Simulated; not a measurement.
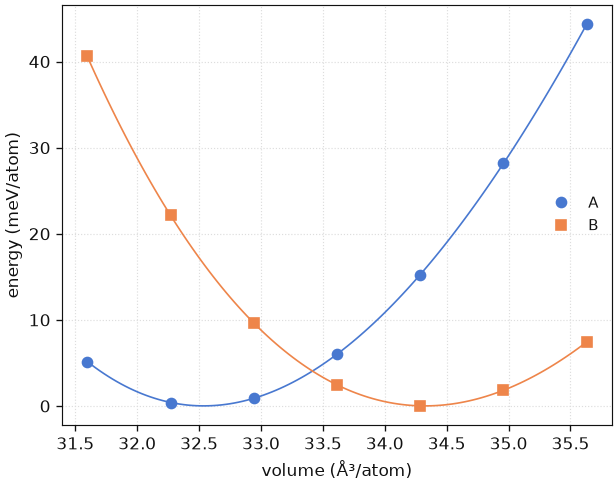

The figure compares two calculations of the energy against volume, each curve from its own zero. The first is for Bi, space group P2/m (No. 10).

The cell holds 2 atoms.

Computed with an electronic-structure code: plane-wave DFT, no spin polarisation; energies at scaled volumes of the given cell, shape and fractions fixed, counted from the fit's minimum, third-order Birch-Murnaghan fit. Level: r2SCAN.

```json
{"setting": "k mesh", "value": "8×8×4"}
{"setting": "occupations", "value": "Fermi–Dirac"}
{"setting": "smearing width", "value": "0.05 eV"}
{"setting": "potentials", "value": "built-in PAW"}
{"setting": "wave cutoff", "value": "500 eV"}
{"setting": "density cutoff", "value": "2000 eV"}
```

In the second, the level changes from r2SCAN to LDA. The second calculation uses wave cutoff 420.0 eV.

Question: Which of A and B is the second calculation, and what did the change do?

Answer: A. The equilibrium volume falls from 34.32 to 32.54 Å³/atom (−5.2 %) and the bulk modulus rises from 51.3 to 57.4 GPa (+12 %).

For both, limits of the calculation: spin-orbit coupling left out, heavy elements; shape and atomic fractions are frozen while scaling, which makes layered, chain and framework solids too stiff.

V0 and the bulk modulus come from third-order Birch–Murnaghan fits.

Wall-clock times with 2 atoms in the input: LDA single point (7 runs), 3.8 to 7 s each on one thread; r2SCAN single point (7 runs), 5 to 5.8 s each on 2 threads; LDA equation of state, 37 s on one thread; r2SCAN equation of state, 39 s on 2 threads. They ran on AMD EPYC 7R43 (Zen 3) or Intel Xeon at 2.3 GHz. Each time covers all that its run computed. The hosts were shared, so the times are rough. The program was a development build.
